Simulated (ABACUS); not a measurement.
**Single-point calculation at one volume of an equation of state, with input and output: CaC2 (part 1 of 2)**

System: CaC2 (I4/mmm, 3 atoms in the cell).
Method: Kohn-Sham DFT of a periodic cell, PBE, PseudoDojo NC SR 0.4.1 PBE standard, no spin polarisation (ABACUS 3.10.1).

The structure derives from a Materials Project entry. It belongs to a series of runs on one base structure; here: volume scaled by 1.06.

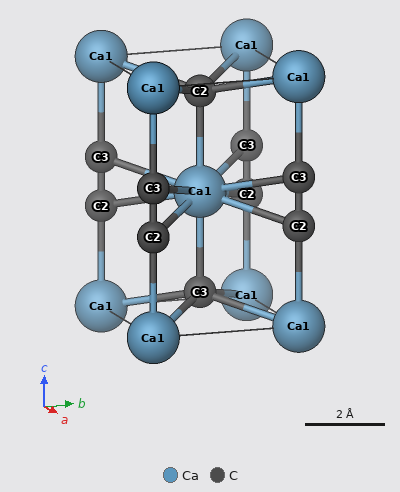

The structure as given in the input (ball-and-stick view of the cell 2 times as large as that of the calculation, set on its symmetry axes, seen slightly off an axis; atoms are numbered from 1 in the order of the input). Near neighbours in the crystal (not all of them lie inside the picture): Ca has 10 C at 2.63 to 2.86 Å; C has 1 C at 1.28 Å and 5 Ca at 2.63 to 2.86 Å.

**Summary**

```csv
quantity,value
outcome,converged
space group (tolerance 0.01 Å),I4/mmm (139)
electrons treated,18
free energy,−1381.1913 eV
Fermi energy,5.244 eV
gap on the k-point mesh,1.45 eV
pressure,−4.17 GPa
largest force (length of the vector),1.082 eV/Å
hardware,"4 threads of Intel Xeon (Sapphire Rapids), 16 GiB of memory available, shared host"
```

**The input**
```
INPUT_PARAMETERS
suffix              CaC2
calculation         scf
basis_type          pw
pseudo_dir          ./
symmetry            1
dft_functional      pbe
ecutwfc             82
pseudo_rcut         10
nspin               1
nbands              13
ks_solver           dav
smearing_method     fd
smearing_sigma      0.00367493
scf_thr             1e-08
scf_nmax            100
mixing_type         broyden
mixing_beta         0.7
cal_force           1
cal_stress          1
kpar                4
```

**File STRU**
```
ATOMIC_SPECIES
Ca 40.0780 Ca.upf
C 12.0110 C.upf

LATTICE_CONSTANT
1.8897261246

LATTICE_VECTORS
-1.9722356543 1.9722356543 3.2649136817
1.9722356543 -1.9722356543 3.2649136817
1.9722356543 1.9722356543 -3.2649136817

ATOMIC_POSITIONS
Direct

Ca
0.0
1
0.0000000000 0.0000000000 0.0000000000 1 1 1

C
0.0
2
0.4021072800 0.4021072800 0.0000000000 1 1 1
0.5978927200 0.5978927200 0.0000000000 1 1 1
```

**File KPT**
```
K_POINTS
0
Gamma
10 10 10 0 0 0
```

Launch command:
```bash
OMP_NUM_THREADS=1 mpirun -np 4 abacus > log
```

**The program's output**
```
ABACUS v3.10.1

               Atomic-orbital Based Ab-initio Computation at UStc

 ------------------------------------------------------------------------------------

 READING GENERAL INFORMATION
                           global_out_dir = OUT.CaC2/
                           global_in_card = INPUT
                               pseudo_dir = ./
                              orbital_dir =
                                    DSIZE = 4
                                    GSIZE = 1

 READING UNITCELL INFORMATION
                                    ntype = 2
                  lattice constant (Bohr) = 1.88973
              lattice constant (Angstrom) = 1

 READING ATOM TYPE 1
                               atom label = Ca
                      L=0, number of zeta = 1
                      L=1, number of zeta = 1
                      L=2, number of zeta = 1
             number of atom for this type = 1

 READING ATOM TYPE 2
                               atom label = C
                      L=0, number of zeta = 1
                      L=1, number of zeta = 1
                      L=2, number of zeta = 1
             number of atom for this type = 2

                        TOTAL ATOM NUMBER = 3
DIRECT COORDINATES
    atom                   x                   y                   z     mag                  vx                  vy                  vz
taud_Ca1            0.0000000000        0.0000000000        0.0000000000  0.0000        0.0000000000        0.0000000000        0.0000000000
taud_C1            0.4021072800        0.4021072800        0.0000000000  0.0000        0.0000000000        0.0000000000        0.0000000000
taud_C2            0.5978927200        0.5978927200        0.0000000000  0.0000        0.0000000000        0.0000000000        0.0000000000

                          Volume (Bohr^3) = 342.804
                             Volume (A^3) = 50.7983

 Lattice vectors: (Cartesian coordinate: in unit of a_0)
             -1.97224            +1.97224            +3.26491
             +1.97224            -1.97224            +3.26491
             +1.97224            +1.97224            -3.26491
 Reciprocal vectors: (Cartesian coordinate: in unit of 2 pi/a_0)
                   +0           +0.253519           +0.153143
            +0.253519                  +0           +0.153143
            +0.253519           +0.253519                  +0
 The esolver type has been set to : ksdft_pw

                PAO radial cut off (Bohr) = 10

 Read in pseudopotential file is Ca.upf
                     pseudopotential type = NC
          exchange-correlation functional = PBE
                 nonlocal core correction = 1
                        valence electrons = 10
                                     lmax = 2
                           number of zeta = 3
                     number of projectors = 6
                           L of projector = 0
                           L of projector = 0
                           L of projector = 1
                           L of projector = 1
                           L of projector = 2
                           L of projector = 2
                PAO radial cut off (Bohr) = 10

 Read in pseudopotential file is C.upf
                     pseudopotential type = NC
          exchange-correlation functional = PBE
                 nonlocal core correction = 1
                        valence electrons = 4
                                     lmax = 1
                           number of zeta = 2
                     number of projectors = 4
                           L of projector = 0
                           L of projector = 0
                           L of projector = 1
                           L of projector = 1
     initial pseudo atomic orbital number = 13

 SETUP THE ELECTRONS NUMBER
            electron number of element Ca = 10
      total electron number of element Ca = 10
             electron number of element C = 4
       total electron number of element C = 8
            AUTOSET number of electrons:  = 18
                           occupied bands = 9
                                   NBANDS = 13
                                   NLOCAL = 27

%%%%%%%%%%%%%%%%%%%%%%%%%%%%%%%%%%%%%%%%%%%%%%%%%%%%%%%%%%%%%%%%%%%%%%%%%%%%%%%%%%%%%%%%%%%%%%%%%%%%%%%%%%
 Warning: the number of valence electrons in pseudopotential > 2 for Ca: [Ar] 4s2
 Pseudopotentials with additional electrons can yield (more) accurate outcomes, but may be less efficient.
 If you're confident that your chosen pseudopotential is appropriate, you can safely ignore this warning.
%%%%%%%%%%%%%%%%%%%%%%%%%%%%%%%%%%%%%%%%%%%%%%%%%%%%%%%%%%%%%%%%%%%%%%%%%%%%%%%%%%%%%%%%%%%%%%%%%%%%%%%%%%

 SETUP THE PLANE WAVE BASIS
 energy cutoff for charge/potential (unit:Ry) = 328
            fft grid for charge/potential = [ 48, 48, 48 ]
                        fft grid division = [ 1, 1, 1 ]
        big fft grid for charge/potential = [ 48, 48, 48 ]
                                     nbxx = 110592
                                     nrxx = 110592

 SETUP PLANE WAVES FOR CHARGE/POTENTIAL
                    number of plane waves = 34423
                         number of sticks = 1701

 PARALLEL PW FOR CHARGE/POTENTIAL
     PROC   COLUMNS(POT)             PW
        1           1701          34423
 --------------- sum -------------------
        1           1701          34423
                            number of |g| = 2076
                                  max |g| = 29.6529
                                  min |g| = 0

----------- Double Check Mixing Parameters Begin ------------
mixing_type: broyden
mixing_beta: 0.7
mixing_gg0: 1
mixing_gg0_min: 0.1
mixing_ndim: 8
----------- Double Check Mixing Parameters End ------------

 LATTICE VECTORS: (CARTESIAN COORDINATE: IN UNIT OF A0)
             -1.97224            +1.97224            +3.26491
             +1.97224            -1.97224            +3.26491
             +1.97224            +1.97224            -3.26491
                       right hand lattice = 1
                                   NORM_A = 4.29408
                                   NORM_B = 4.29408
                                   NORM_C = 4.29408
                           ALPHA (DEGREE) = 125.317
                           BETA  (DEGREE) = 125.317
                           GAMMA (DEGREE) = 81.0134

 The lattice vectors have been changed (STRU_SIMPLE.cif)

(for optimal symmetric configuration:)
                             BRAVAIS TYPE = 6
                     BRAVAIS LATTICE NAME = 06. Tetrogonal I (body-centered)
                                    ibrav = 6
                                    IBRAV = 6
                                  BRAVAIS = BODY CENTERED TETROGONAL CELL
                       LATTICE CONSTANT A = 3.94447
                                C/A RATIO = 1.65544
Original cell was already a primitive cell.
                        ROTATION MATRICES = 16
              PURE POINT GROUP OPERATIONS = 16
                   SPACE GROUP OPERATIONS = 16
                              POINT GROUP = D_4h
               POINT GROUP IN SPACE GROUP = D_4h

 SETUP K-POINTS
                                    nspin = 1
                   Input type of k points = Monkhorst-Pack(Gamma)
                                   nkstot = 1000
                       right hand lattice = 1
(for reciprocal lattice: )
                             BRAVAIS TYPE = 6
                     BRAVAIS LATTICE NAME = 06. Tetrogonal I (body-centered)
                                    ibrav = 6
                       right hand lattice = 1
(for k-lattice: )
                             BRAVAIS TYPE = 6
                     BRAVAIS LATTICE NAME = 06. Tetrogonal I (body-centered)
                                    ibrav = 6
                       right hand lattice = 1
                        ROTATION MATRICES = 16
                               nkstot_ibz = 102
K-POINTS REDUCTION ACCORDING TO SYMMETRY
     IBZ    DIRECT_X    DIRECT_Y    DIRECT_Z  WEIGHT  ibz2bz
       1  0.00000000  0.00000000  0.00000000  0.0010       0
       2 -0.10000000  0.00000000  0.10000000  0.0080       1
       3 -0.20000000  0.00000000  0.20000000  0.0080       2
       4 -0.30000000  0.00000000  0.30000000  0.0080       3
       5 -0.40000000  0.00000000  0.40000000  0.0080       4
       6  0.50000000  0.00000000  0.50000000  0.0040       5
       7  0.10000000  0.10000000 -0.20000000  0.0080      11
       8 -0.10000000 -0.20000000  0.30000000  0.0160      12
       9 -0.10000000 -0.30000000  0.40000000  0.0160      13
      10  0.40000000  0.10000000  0.50000000  0.0160      14
      11  0.50000000  0.10000000  0.40000000  0.0160      15
      12 -0.40000000  0.10000000  0.30000000  0.0160      16
      13 -0.10000000  0.30000000 -0.20000000  0.0160      17
      14 -0.20000000  0.10000000  0.10000000  0.0160      18
      15 -0.10000000  0.10000000  0.00000000  0.0040      19
      16 -0.20000000 -0.20000000  0.40000000  0.0080      22
      17  0.30000000  0.20000000  0.50000000  0.0160      23
      18  0.40000000  0.20000000  0.40000000  0.0160      24
      19  0.50000000  0.20000000  0.30000000  0.0160      25
      20 -0.20000000  0.40000000 -0.20000000  0.0160      26
      21 -0.20000000  0.30000000 -0.10000000  0.0160      27
      22 -0.20000000  0.20000000  0.00000000  0.0040      28
      23  0.30000000  0.30000000  0.40000000  0.0080      33
      24  0.40000000  0.30000000  0.30000000  0.0160      34
      25  0.50000000  0.30000000  0.20000000  0.0160      35
      26 -0.40000000  0.30000000  0.10000000  0.0160      36
      27 -0.30000000  0.30000000  0.00000000  0.0040      37
      28  0.40000000  0.40000000  0.20000000  0.0080      44
      29  0.50000000  0.40000000  0.10000000  0.0160      45
      30 -0.40000000  0.40000000  0.00000000  0.0040      46
[... 72 further k points ...]

                               nkstot now = 102
[... K-POINTS DIRECT COORDINATES: 102 rows ...]

           k-point number in this process = 26
       minimum distributed K point number = 25
[... stars of the k points ...]

[... K-POINTS CARTESIAN COORDINATES: 26 rows ...]

[... K-POINTS DIRECT COORDINATES: 26 rows ...]

 SETUP PLANE WAVES FOR WAVE FUNCTIONS
     energy cutoff for wavefunc (unit:Ry) = 82
              fft grid for wave functions = [ 48, 48, 48 ]
                    number of plane waves = 5767
                         number of sticks = 511

 PARALLEL PW FOR WAVE FUNCTIONS
     PROC   COLUMNS(POT)             PW
        1            511           5767
 --------------- sum -------------------
        1            511           5767

 SETUP NONLOCAL PSEUDOPOTENTIALS IN PLANE WAVE BASIS
 Ca non-local projectors:
 projector 1 L=0
 projector 2 L=0
 projector 3 L=1
 projector 4 L=1
 projector 5 L=2
 projector 6 L=2
 C non-local projectors:
 projector 1 L=0
 projector 2 L=0
 projector 3 L=1
 projector 4 L=1
      TOTAL NUMBER OF NONLOCAL PROJECTORS = 34

 Init Non-Local PseudoPotential table :
 Init Non-Local-Pseudopotential done.

                                     npwx = 4323

 Make real space PAO into reciprocal space.
       max mesh points in Pseudopotential = 1001
     dq(describe PAO in reciprocal space) = 0.01
                                    max q = 1091

 number of pseudo atomic orbitals for Ca is 3
WARNING: norm of atomic wavefunction # 3 of atomic type Ca is 0.998766, renormalized

 number of pseudo atomic orbitals for C is 2
WARNING: norm of atomic wavefunction # 2 of atomic type C is 0.999989, renormalized

 -------------------------------------------
 SELF-CONSISTENT
 -------------------------------------------
                                 init_chg = atomic

 PW ALGORITHM --------------- ION=   1  ELEC=   1--------------------------------
```
